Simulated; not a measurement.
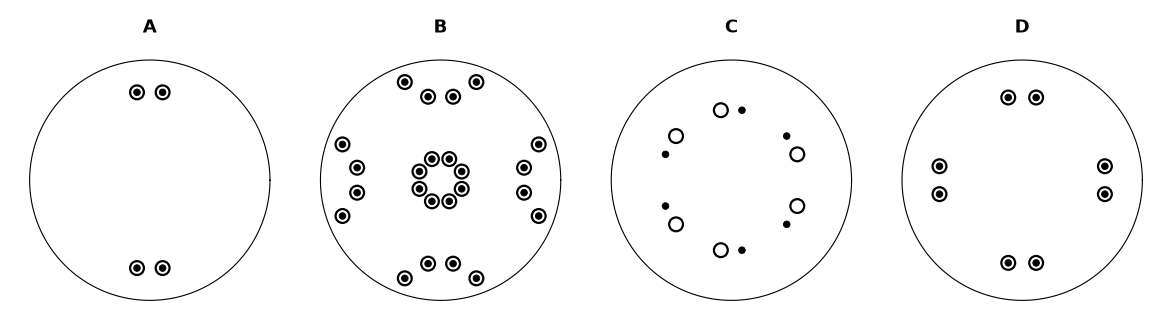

Stereographic projection: filled dots lie in the upper hemisphere, open rings in the lower. Each shows the poles of one general form. The c axis points at the viewer. Computed from the symmetry of the structures below (computed or model cells, partly hypothetical).

Match each stereogram to its crystal.
1. K2MgH4, No. 139, I4/mmm
2. TiClO, No. 59, Pmmn, origin choice 1
3. Mn, Im-3m, No. 229
4. FeN, No. 166, R-3m, hexagonal axes

Answer. A is 2 (point group mmm); B is 3 (point group m-3m); C is 4 (point group -3m); D is 1 (point group 4/mmm).

Run times: 4 timed runs behind this needed 28 s to 5.7 min of wall time each, on 2 threads of AMD EPYC 9R45 (Zen 5) or Arm Neoverse V2. The hosts were shared with other jobs. The program was a development build.
